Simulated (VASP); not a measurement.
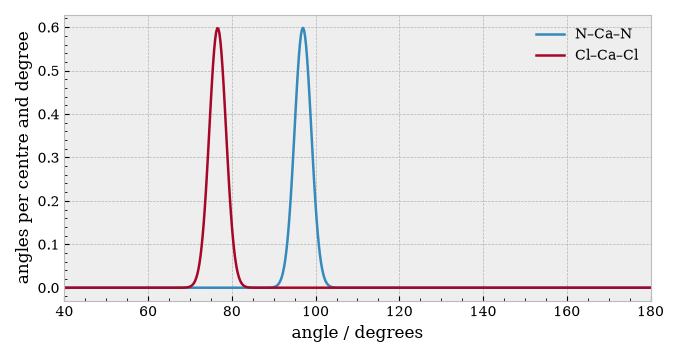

Bond-angle distributions computed from the structure of Ca2NCl; each angle is a Gaussian of σ = 2.0°. Bonds counted: Ca–N up to 3.01 Å, Ca–Cl up to 3.39 Å. Basis of the simulation: a cell listed in the Materials Project, as set up for an electronic-structure calculation.

**Give the groups of angles for each curve.**

N–Ca–N: 97° (3 per centre)
Cl–Ca–Cl: 77° (3 per centre)

The structure has space group R-3m (No. 166); other forms of this composition would give other results.

The PBE single point behind this (4 atoms in its input) took 6.2 min of wall time on one MPI rank of AMD EPYC 9R45 (Zen 5). The command was `mpirun -np 1 vasp_std > vasp.out`. The host was shared with other jobs.
